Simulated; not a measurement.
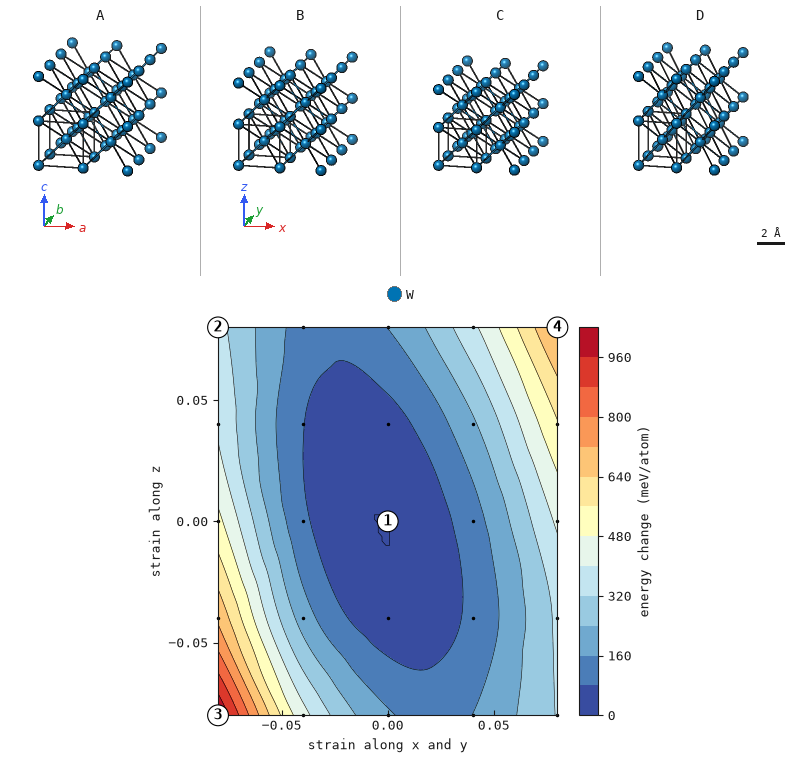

A scan of solid W (Im-3m): the cell is strained equally along x and y and separately along z, with the atoms kept at their fractional coordinates. x, y and z are the Cartesian axes of the input. The map is interpolated between the computed points (dots). The frames are shuffled; each belongs to one numbered point. Style: ball-and-stick. Shown: the conventional cell (2 times the calculation's cell), repeated 2 × 3 × 2 with one cell outlined, slightly off an axis. Lengths and directions refer to the drawn axes.

Computed with an electronic-structure code, DFT PBE, scalar-relativistic, plane waves, PAW. Set-up: plane-wave cutoff 420 eV; k-point mesh 20 × 20 × 20; occupations gaussian; smearing width 0.15 eV; no spin polarisation. Energies (free energies at the smearing named) are counted from the cell as listed in its source, which wasn't relaxed.

Which frame belongs to which numbered point?

Point 1 is frame B, at (0.000, 0.000) and 0 meV/atom; 2 is frame D, at (−0.080, 0.080) and 343 meV/atom; 3 is frame C, at (−0.080, −0.080) and 1039 meV/atom; 4 is frame A, at (0.080, 0.080) and 740 meV/atom. In pairs of (strain along x and y; strain along z): the lowest computed point lies at (0.000, 0.000) (0 meV/atom), the highest at (−0.080, −0.080) (1039 meV/atom). The valley is tilted: raising the in-plane strain is made harder by raising the strain along z. Over the ranges scanned the energy rises more along the first axis, the in-plane strain. The pressure runs from −43.5 GPa at (0.080, 0.080) to 118.5 GPa at (−0.080, −0.080).

Timing: 25 of the runs behind this (PBE single point) took 1.2 to 4.8 s of wall time each (median 3 s), on one thread of Arm Neoverse V2 or Intel Xeon 6975P-C (Granite Rapids). Launch command: `dft run input.yaml --threads 1 --pin off --max-ram 2560MiB --backend cpu --events-out ev --progress --plain --runs-dir out`. The hosts were shared, so the times are rough. The program was a development build.
